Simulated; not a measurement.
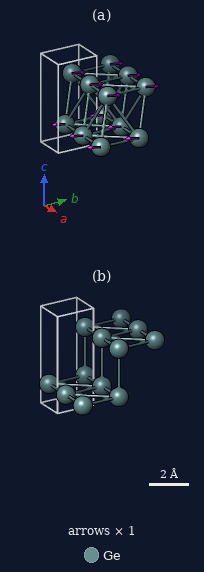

The structure of solid Ge (set up in Cmcm) before (top) and after (bottom) a relaxation, at one scale. The purple arrows give the displacements (the part carried along by the change of the cell is left out), at their true length.

A ball-and-stick model of the cell of the calculation, reduced to other axes, repeated 3 × 2 × 1 with one cell outlined, seen slightly off an axis. Lengths and directions refer to the drawn axes.

The run lets cell and atoms move.

Computed with Kohn-Sham DFT of a periodic cell, LDA, built-in PAW.

Input file:
```yaml
crystal:
  lattice:
    - [1.488052925, -2.59468961, 0.0]
    - [1.488052925, 2.59468961, 0.0]
    - [0.0, 0.0, 4.72759579]
  atoms:
    - { symbol: Ge, position: [0.33344663, 0.66655337, 0.25] }
    - { symbol: Ge, position: [0.66655337, 0.33344663, 0.75] }
hamiltonian:
  xc: lda
  pseudopotentials: { kind: paw }
kpoints:
  mp_grid: { grid: [10, 10, 6] }
scf:
  occupations: { method: fermi_dirac, width: 0.05 }
output:
  forces: true
  stress: true
  eigenvalues: true
  write_density: true
  write_potential: true
  elf: true
  volumetric_format: npy
relax:
  f_tol: 0.01
  max_steps: 40
  cell: { stress_tol: 0.05 }
```

Run as
```bash
dft run input.yaml --threads 2 --pin off --max-ram 5632MiB --backend cpu --events-out ev --progress --plain --runs-dir out
```

**Describe what moved and what it gained.**

After 15 accepted moves (19 points after the start) the energy has fallen by 93.8 meV per atom. Largest force component: 0.00038 eV/Å at the start, 0.00011 eV/Å at the end. The pressure goes from −1.22 to 0.03 GPa. The line search rejected the trial steps at points 11, 14 of the run, counted from 0. The SCF was repeated twice at an unchanged geometry on a basis and grid sized afresh for the cell, which shifted the energy by 0.2 meV per atom at most. The largest moves relative to the cell, 0.82 Å, are those of Ge atoms. The volume changes by −1.8 %, with a 2.976 → 2.828 Å (−5.0 %), b 2.991 → 2.828 Å (−5.5 %), c 4.728 → 5.175 Å (+9.5 %), γ 119.8° → 120.0°. Near-neighbour distances that change, for instance: Ge–Ge 2.924 → 3.833 Å, Ge–Ge 2.928 → 2.587 Å, Ge–Ge 2.991 → 2.828 Å. Within 0.06 Å the space group is P6_3/mmc at the start and P6/mmm at the end; at a tighter tolerance it can be lower. The run took 36 s on 2 threads of Intel(R) Xeon(R) 6975P-C (Granite Rapids) (shared host), peak memory 0.39 GiB.
